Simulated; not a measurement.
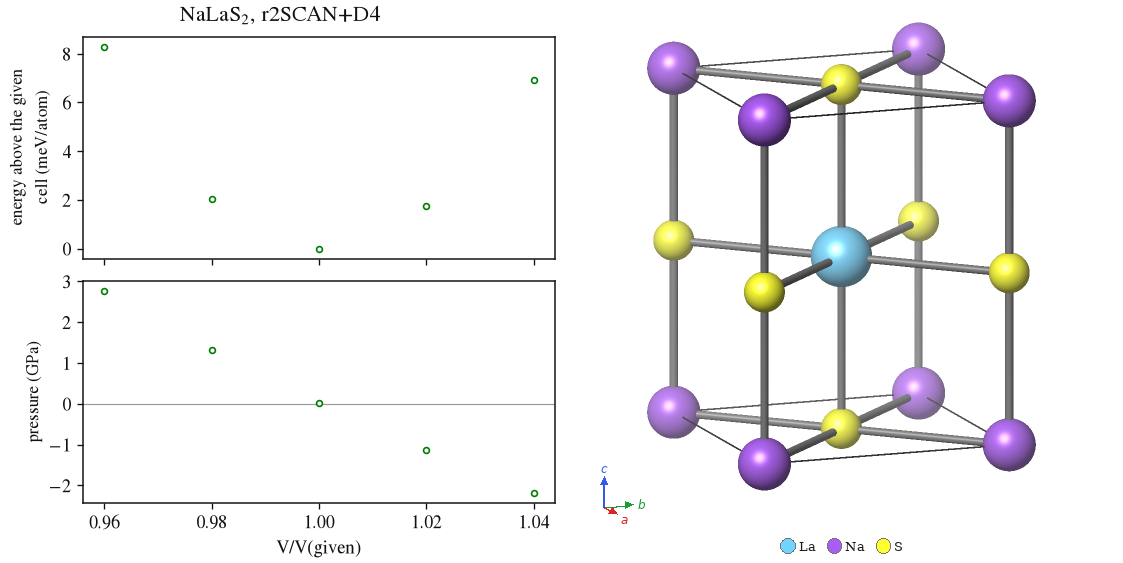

Method: plane-wave density functional theory, PAW datasets, Gaussian smearing 0.05 eV: equation of state, the given zero-pressure cell scaled in volume with shape and atoms relaxed (as far as symmetry leaves them free). Level: r2SCAN with D4, no spin polarisation. The state reached is without moments.

| setting | value |
| --- | --- |
| exact exchange fraction | 0 |
| fraction rule | fixed |
| exchange screening | 0 1/Å |
| wave cutoff | 500 eV |
| k mesh | 6×6×4 |

Cell as given: a = 4.183 Å, b = 4.183 Å, c = 5.638 Å, α = 90.00°, β = 90.00°, γ = 90.00°; 4 atoms.

Figure. Energy above the given cell and pressure against V/V(given) for NaLaS₂, space group P4/mmm (No. 123). The conventional cell is drawn beside the plot.

V(given) is 24.66 Å³/atom.

The energy above the given cell is 8.29 meV/atom at V/V(given) 0.96 and 6.91 meV/atom at 1.04; the lowest computed point is at V/V(given) 1.00 (0.00 meV/atom), and no other minimum shows among the points. The pressure falls from 2.77 GPa at V/V(given) 0.96 to −2.18 GPa at 1.04, and changes sign near 1.00. The bulk modulus is 61.4 GPa. The bulk modulus pressure slope is 4.49. The gap on the k mesh is 1.11 eV.

Limits of the calculation: no spin-orbit coupling, which matters for these elements.

Input of one of the runs behind the figure:
```
crystal:
  lattice:
    - [4.1829899381, 0.0, 0.0]
    - [0.0, 4.1829899381, 0.0]
    - [0.0, 0.0, 5.6382131435]
  atoms:
    - { symbol: La, position: [0.5, 0.5, 0.5] }
    - { symbol: Na, position: [0.0, 0.0, 0.0] }
    - { symbol: S, position: [0.0, 0.0, 0.5] }
    - { symbol: S, position: [0.5, 0.5, 0.0] }
basis:
  ecutwfc: 500
  ecutrho_ratio: 4
kpoints:
  mp_grid: { grid: [6, 6, 4] }
hamiltonian:
  xc: r2scan
  dispersion: d4
scf:
  occupations: { method: gaussian, width: 0.05 }
output:
  forces: true
  stress: true
  eigenvalues: true
relax:
  f_tol: 0.01
  max_steps: 40
  cell: { stress_tol: 0.1, fix: [volume] }
```

Command:
```bash
dft run input.yaml --threads 4 --pin off --max-ram 6144MiB --backend cpu --events-out ev --progress --plain --runs-dir out
```

Run times: 5 of the runs behind this (inputs of 4 atoms) took 5.8 to 11 s of wall time each (median 8.3 s), on 4 threads of Arm Neoverse V1. The hosts were shared, and the program was a development build.
